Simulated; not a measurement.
## Electronic structure of ZnO in real space

```
Zn O
1.0
     5.60847    0.00000    0.00000
     0.00000    5.60847    0.00000
     0.00000    0.00000    3.27912
Zn O
4 4
Direct
  0.18168 0.18168 0.50000
  0.81832 0.81832 0.50000
  0.68168 0.31832 0.00000
  0.31832 0.68168 0.00000
  0.81843 0.18157 0.50000
  0.18157 0.81843 0.50000
  0.68157 0.68157 0.00000
  0.31843 0.31843 0.00000
```

Space group P4₂/mnm; a cell that goes back to a database of computed crystals (as listed there, or changed since), not necessarily the ambient phase.

Computed with DFT PBE, scalar-relativistic, plane waves, PAW.

In a PAW calculation such maps are meaningful between the atoms, not at the nuclei.

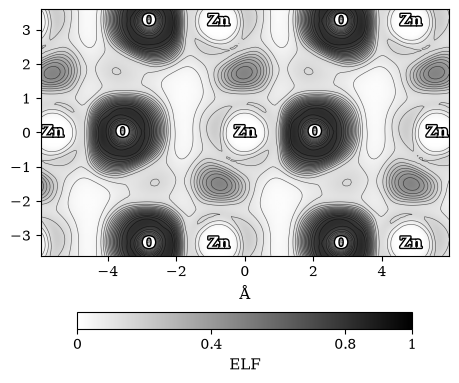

Figure 1. Electron localisation function on the (101) plane of the conventional cell.

**Interpret the plot.**

- The section cuts through Zn and O sites.
- Zn–O (2.04 Å): the ELF peaks at about 0.85 in the valence shell of O, 0.6 Å from its nucleus, and is about 0.25 at the midpoint (no shared electron pair shows on this line).

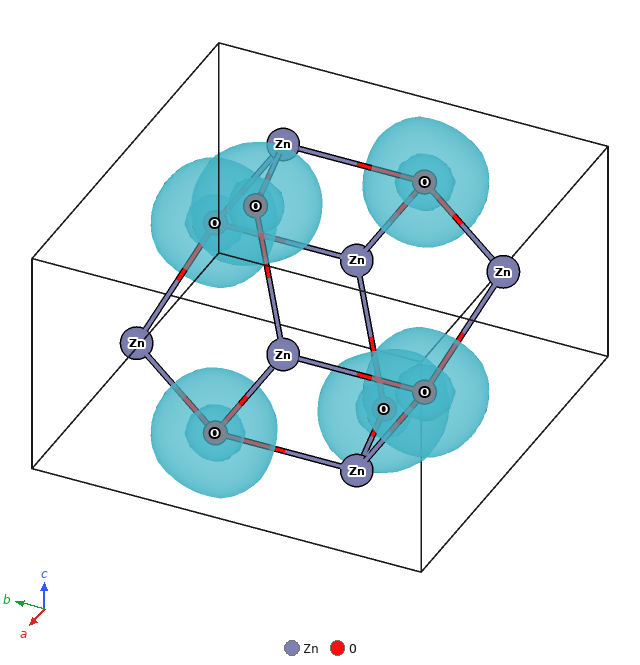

Figure 2. Isosurface of the ELF at 0.7 (cyan), seen at an oblique angle. Core shells and regions of very low density are left out. Sticks mark near contacts.

**What do the ELF domains correspond to?**

At this value the surface marks out four regions wrapped around O (the valence shell of each), counted in one cell of 8 atoms. Any copies at cell faces, edges or corners count once. Profiles from the grid: Zn–O (1.97 Å): the ELF peaks at about 0.85 in the valence shell of O, 0.6 Å from its nucleus, and is about 0.25 at the midpoint (no localised pair shows between them).

**Does the calculation give a band gap?**

It is gapped, with a Kohn–Sham gap of 0.76 eV on the k-point mesh (the band edges may lie off the mesh, which would make the gap smaller).

A run of the PBE cell relaxation behind this (8 atoms in its input) took 50 s (wall time) on 2 threads of Arm Neoverse V2, with a peak memory of 0.49 GiB. Launch command: `dft run input.yaml --threads 2 --pin off --max-ram 5120MiB --backend cpu --events-out ev --progress --plain --runs-dir out`. The host was shared with other jobs. The program was a development build.
